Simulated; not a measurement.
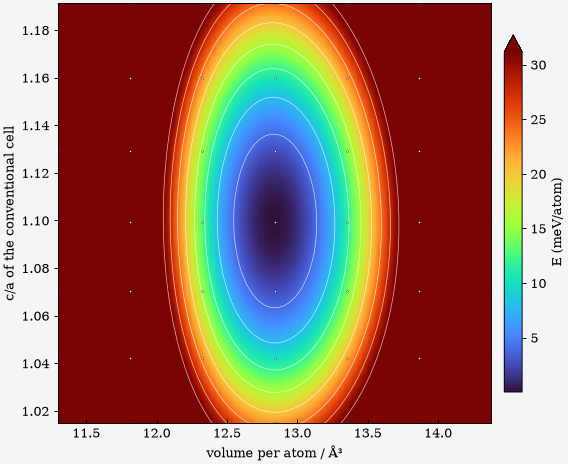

SiO2 (P3_121, No. 152; 9 atoms in the cell). The energy is mapped over volume and the cell's shape. Coordinates scanned: (1) volume per atom; (2) c/a of the conventional cell. Nothing is relaxed (fractional coordinates fixed). The scan uses a 7 × 7 grid. Points are written as (first, second). All energies are given in meV/atom relative to the lowest grid point. Level of theory: DFT PBEsol, scalar-relativistic, plane waves, PAW. Settings: cutoff 520 eV, k-mesh 6×6×6, gaussian smearing 0.05 eV, no spin polarisation.

In the figure: a smooth colour map with a few white contour lines, dots at the grid points, one colour for all values above the top of the scale. Between grid points the surface is interpolated.

**Estimate the position of the minimum and the force constants in these coordinates.**

The interpolated minimum is at volume per atom ≈ 12.84 Å³, c/a of the conventional cell ≈ 1.099. The curvatures there are about 0.82 eV/(Å³)² and 54 eV, with a cross term of about 0 eV/Å³ (per cell of 9 atoms). Round the minimum the two coordinates are nearly uncoupled.

PAW datasets: the set soft_1.

The run behind this (9 atoms in its input) took 13 min (wall time) on 2 threads of Arm Neoverse N1. Command: `dft run input.yaml --threads 2 --pin off --max-ram 4096MiB --backend cpu --events-out ev --progress --plain --runs-dir out`. The host was shared, so the time is rough. The program was a development build.
